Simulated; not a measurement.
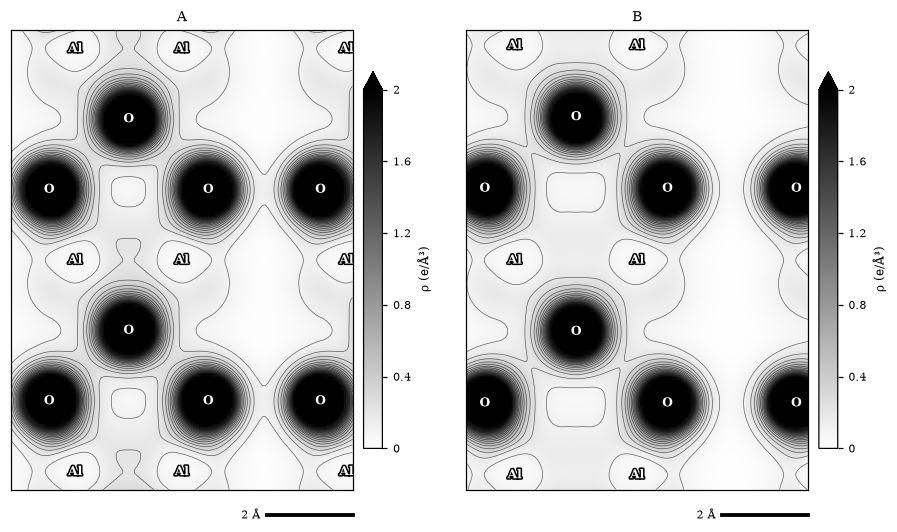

Al$_{2}$O$_{3}$. The valence electron density of two cells that differ in size and shape, on the (110) plane of each (indices in the axes of the calculation cell), at one length scale and on one colour scale: B has 10.5 Å³ an atom and A 8.8.

Computed with DFT LDA+D3(BJ), scalar-relativistic, plane waves, PAW.

In a PAW calculation such maps are meaningful between the atoms, not at the nuclei.

What changes from the larger cell to the smaller?

Answer. From the larger cell to the smaller, the shortest Al–O contact goes from 1.81 to 1.75 Å, and the density at its midpoint from 0.73 to 0.81 e/Å³; the pressure goes from −15 to 13 GPa; the Kohn–Sham gap goes from 4.2 eV to 4.1 eV.

Cost: of two timed runs behind this (LDA+D3(BJ) single point), the shorter took 4.8 s of wall time and the longer 6 s, on one thread of Intel Xeon Platinum 8259CL (Skylake/Cascade Lake). Shared hosts; development build.
